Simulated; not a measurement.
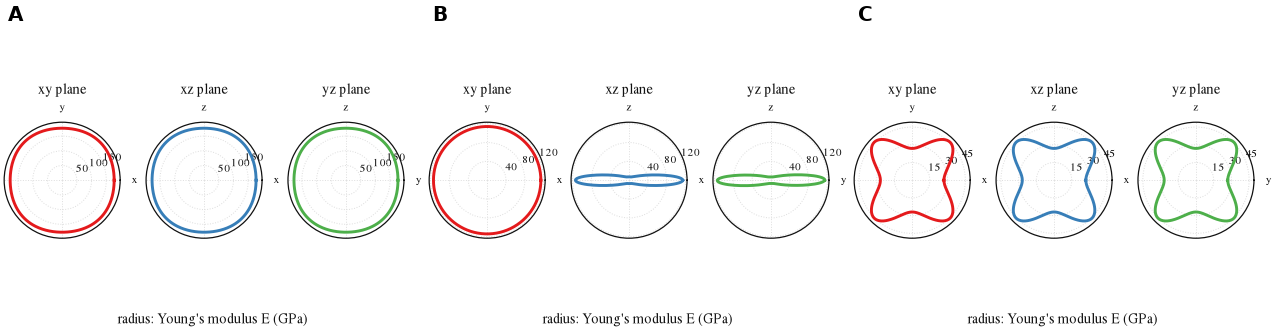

Each panel shows the Young's modulus as a function of direction in the xy, xz and yz planes for one of these solids: CaO, Fm-3m (No. 225), 13.9 Å³/atom; CdSe, F-43m (No. 216), 28.9 Å³/atom; ZrS₂, P-3m1 (No. 164), 23.8 Å³/atom.

Computed with an electronic-structure code: plane-wave DFT, no spin polarisation; elastic constants in Voigt order on the axes of the given cell. Level: PBEsol.

Q: Match the panels to the solids.

A: A is CaO (E along x, y, z: 177, 177, 177 GPa); B is ZrS₂ (E along x, y, z: 114, 114, 7.18 GPa); C is CdSe (E along x, y, z: 26.9, 26.9, 26.9 GPa).

Cost: 3 timed runs behind this (PBEsol elastic-constant) took 3.7 to 34 s of wall time each, on 2 threads of Arm Neoverse V1 or Arm Neoverse V2. Shared hosts; development build.
